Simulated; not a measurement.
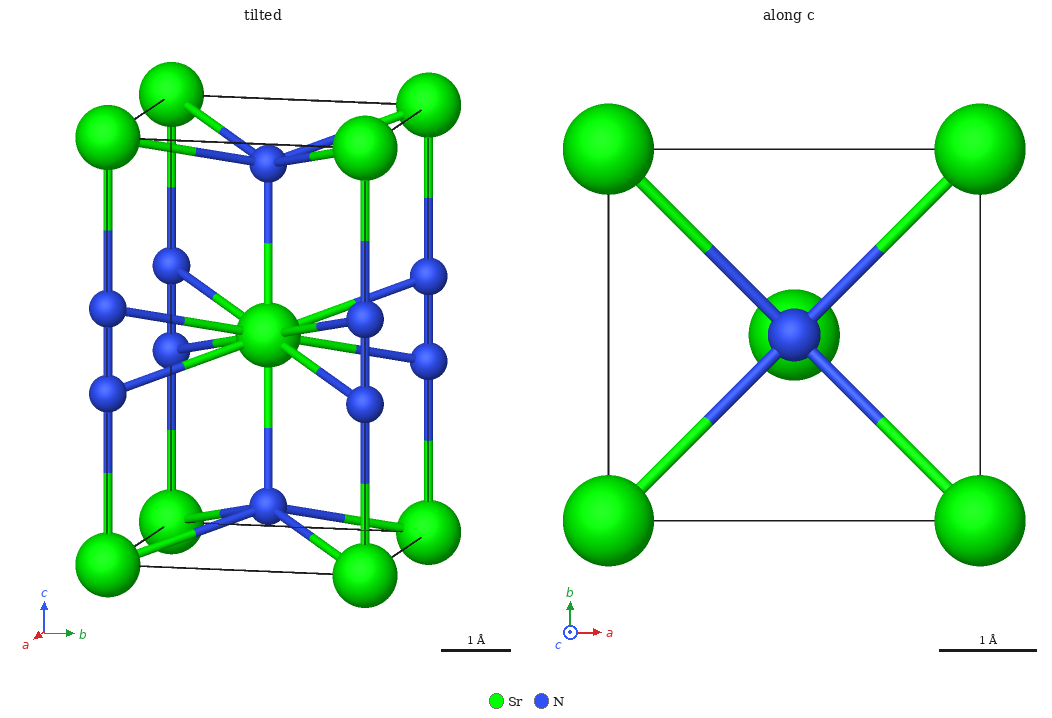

Crystal structure, ball-and-stick style, seen slightly off an axis and along the c axis. The outline marks the conventional unit cell. Cell: a = 3.84 Å, b = 3.84 Å, c = 6.29 Å, α = 90.00°, β = 90.00°, γ = 90.00°.

The initial geometry was a structure as deposited in the Crystallography Open Database. Earlier steps of the study may have refined or changed the cell and positions. An electronic-structure calculation with the program was run on it.

Q: Notes on the structure:

A: The compound is SrN2. Symmetry: I4/mmm (No. 139), body-centred tetragonal lattice. The cell has 6 atoms, namely 2 Sr, 4 N. The neighbours of Sr are ten N at about 2.5 to 2.8 Å. Around each N lie five Sr and one N (about 2.5 to 2.8 Å to Sr, 1.2 Å to N). With all bonds counted the structure is a three-dimensional framework. Leaving out the bonds to Sr, what remains is separate N2 groups.

Electronic-structure method: unnamed code, DFT PBE, scalar-relativistic, plane waves, PAW. Parameters: a cutoff energy of 420 eV, k-points about 0.14 Å⁻¹ apart, Gaussian smearing of 0.1 eV, no spin polarisation.

Q: What is the band gap, if any?

A: A metal: bands cross the Fermi level.

Q: List the Bader charges.

A: Sr +1.46 e; N -0.73 e.

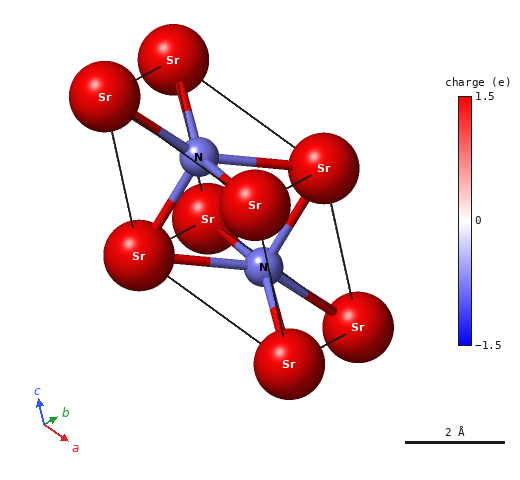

The atoms coloured by those charges. The run's cell of 3 atoms is drawn in a reduced setting, so axes and origin can differ from the first picture.

Q: Is the structure in equilibrium?

A: Yes. All forces vanish to within 0.01 eV/Å. The pressure is 0.0 GPa, close to zero.

Cost: the PBE single point behind this (3 atoms in its input) took 2.5 min of wall time on one thread of Intel Xeon at 2.5 GHz (Skylake/Cascade Lake), with a peak memory of 0.74 GiB. The command was `dft run input.yaml --threads 1 --pin off --max-ram 2560MiB --backend cpu --events-out ev --progress --plain --runs-dir out`. The host was shared, so the time is rough. The program was a development build.
